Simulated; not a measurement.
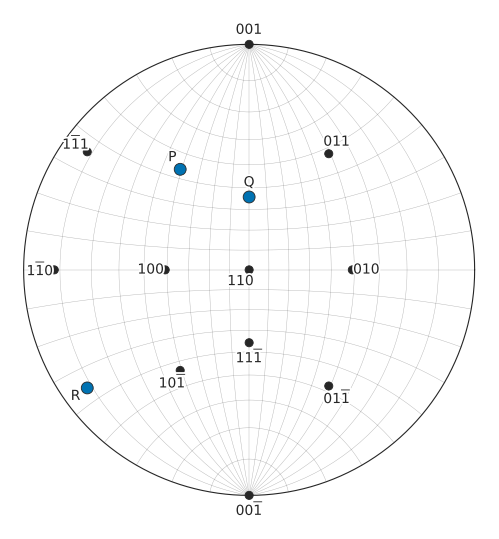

Crystal: TiSi, coordinates from a relaxation with DFT PBE, scalar-relativistic, plane waves, PAW; the starting structure was generated, so it need not be a known form of this composition. Stereographic projection of plane normals (upper hemisphere) centred on (1 1 0). The drawing is computed from the coordinates (standard cell, symmetry found to 0.002 Å).

a = 3.638 Å, b = 4.211 Å, c = 3.815 Å, α = 90.00°, β = 90.00°, γ = 90.00°.

Index the poles marked P, Q, R.

P is (1 0 1), 56.8° from the centre; Q is (1 1 1), 35.8° from the centre; R is (1 −1 −1), 83.2° from the centre.

What is the angle between the normals of (0 0 −1) and (0 0 1), and what are their d_hkl = 1/|g|?

180.0°; d = 3.815 Å and 3.815 Å.

Time and hardware: the PBE cell relaxation behind this (2 atoms in its input) needed 70 s on one thread (processor not recorded). The program was a development build.
